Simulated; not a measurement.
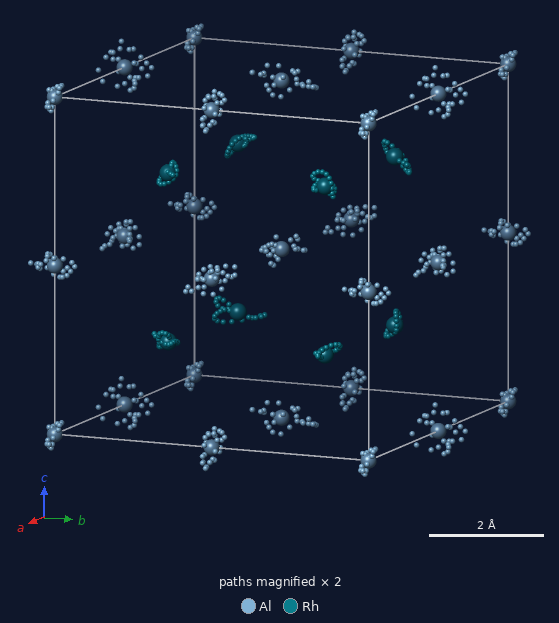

First-principles dynamics of a 16-atom cell of AlRh (set up in Pm-3m), 348 fs long. Dots mark each atom's position at evenly spaced times, in the colour of its element; spheres stand at the starting positions. The excursions are magnified 2 times. Seen slightly off an axis in the simulation cell.

Method: DFT PBEsol, scalar-relativistic, plane waves, PAW. Settings: plane-wave cutoff 420 eV; k-point mesh 2 × 2 × 2; Fermi-Dirac smearing 0.103 eV; volume 1.04 times that of the reference cell; constant energy (NVE); velocities drawn for 1200 K; time step 6 fs.

Question: How do the atoms move?

Answer: Root-mean-square distances from the starting positions over the second half, with the common drift of all atoms taken out: Al 0.15 Å, Rh 0.12 Å. That is small against the typical shortest distance between atoms in the first frame, about 2.6 Å: the atoms vibrate about their sites and the arrangement holds. The total energy stays between 0 and 2.9 meV per atom of its start. A straight-line fit has a slope that amounts to +0.09 meV per atom over 348 fs (0.1 % of the mean kinetic energy), and the ripple about it is 2.4 % of the kinetic energy's fluctuation. That is tolerable for a short run, though not tight (an offset or drift over 2 % of the kinetic energy, or a ripple over 7 %). The time step of 6 fs is long for the fastest vibrations here (lightest element aluminium).

Limits of the set-up: the k-point mesh may be coarse for a cell with partly filled bands.

The run took of the order of 10 core-minutes on a shared host.
